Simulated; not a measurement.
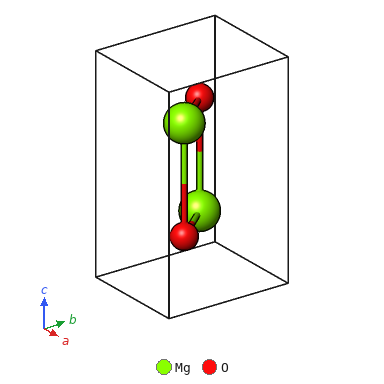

System: MgO, space group P6_3/mmc (No. 194). The picture shows the cell.

The given structure:
```
CELL_PARAMETERS angstrom
3.48638 0.00000 0.00000
-1.74319 3.01929 0.00000
0.00000 0.00000 4.17804
ATOMIC_POSITIONS crystal
Mg 0.66667 0.33333 0.75000
Mg 0.33333 0.66667 0.25000
O 0.66667 0.33333 0.25000
O 0.33333 0.66667 0.75000
```

Method: deformation of a crystal at fixed volume, lengths along the axis scaled against those across it, fractional coordinates fixed, by plane-wave density functional theory with PAW datasets, free energies less that of the undisturbed cell; scalar-relativistic. Level: PBEsol, no spin polarisation.

wave cutoff 420 eV; k mesh 9×9×6; occupations Gaussian; smearing width 0.05 eV; k shift (0, 0, 0) (mesh steps); start as given; path axial; axis direction (0, 0, 1) (Cartesian unit vector).

Describe the result: the energy change against relative axial ratio. The relative axial ratio takes the values 0.80, 0.85, 0.92, 0.96, 1.00, 1.05, 1.10, 1.20, 1.30.

The energy change is 304 meV/atom at relative axial ratio 0.80 and 235 meV/atom at 1.30; the lowest computed point is at relative axial ratio 1.00 (0 meV/atom).

```
axial ratio relative to the start  energy change (meV/atom)
                             0.80                       304
                             0.85                       146
                             0.92                        34
                             0.96                         8
                             1.00                         0
                             1.05                         9
                             1.10                        33
                             1.20                       116
                             1.30                       235
```

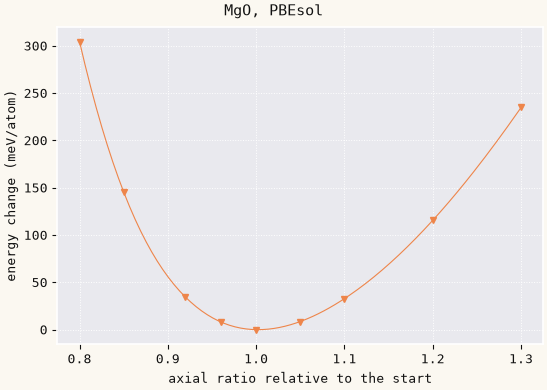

Caveats: odd k mesh can miss points on the zone edge; reference crystal is not relaxed; the atomic fractions, and in a volume scan the shape, are frozen while scaling, which makes layered, chain and framework solids too stiff.

Time and hardware: 9 of the runs behind this (PBEsol single point; inputs of 4 atoms) took 1.8 to 1.9 s of wall time each (median 1.8 s), on one thread (processor not recorded). The program was a development build.
